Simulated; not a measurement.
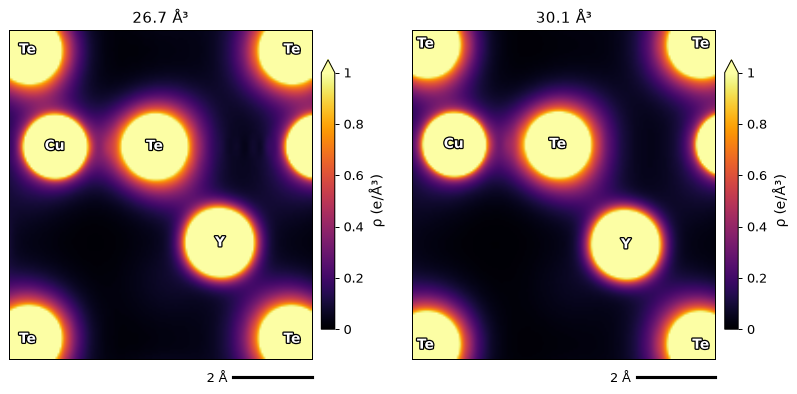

YCuTe₂. The valence charge density (pseudo) of cells scaled evenly to different volumes (given per atom above each panel), on the (110) plane of each (indices in the axes of the cell below), at one length scale and on one colour scale.

A structure from a database of computed crystals, not necessarily the ambient phase.

Level of theory: Kohn-Sham DFT of a periodic cell, PBE, built-in PAW.

The largest cell:

```cif
data_structure
_symmetry_space_group_name_H-M 'P 1'
_symmetry_Int_Tables_number 1
_cell_length_a 4.4437
_cell_length_b 4.4437
_cell_length_c 7.0359
_cell_angle_alpha 90.000
_cell_angle_beta 90.000
_cell_angle_gamma 120.000
_cell_volume 120.32
loop_
_atom_site_label
_atom_site_type_symbol
_atom_site_fract_x
_atom_site_fract_y
_atom_site_fract_z
_atom_site_occupancy
Te1 Te 0.66667 0.33333 0.26497 1
Te2 Te 0.33333 0.66667 0.74514 1
Y1 Y 0.00000 0.00000 0.99056 1
Cu1 Cu 0.33333 0.66667 0.36533 1
```

| volume (Å³/atom) | Cu–Te contact in the plane (Å) | ρ at its midpoint (e/Å³) | pressure (GPa) | gap on the mesh (eV) | 
| --- | --- | --- | --- | --- |
| 26.67 | 2.557 | 0.428 | 4.3 | 0.52 | 
| 28.94 | 2.627 | ? | ? | ? | 
| 30.08 | 2.661 | 0.363 | −2.5 | 0.72 | 

**What values belong in the row with question marks?**

Over the known rows ln ρ falls by 1.58 per Å of Cu–Te distance (the line through the two), which gives 0.383 e/Å³ at 2.627 Å; the calculation gives 0.382 e/Å³. For the pressure, a straight line in volume between the neighbouring rows gives −0.2 GPa; the calculation gives −0.7, lower because pressure rises ever faster on compression. For the gap on the mesh, a straight line in volume between the neighbouring rows gives 0.65 eV; the calculation gives 0.66.

Run times: 3 timed runs behind this (PBE single point; inputs of 4 atoms) took 5.7 to 6.1 s of wall time each, on 2 threads of Intel Xeon at 2.8 GHz (Skylake/Cascade Lake). Launch command: `dft run input.yaml --threads 2 --pin off --max-ram 5120MiB --backend cpu --events-out ev --progress --plain --runs-dir out`. The hosts were shared, and the program was a development build.
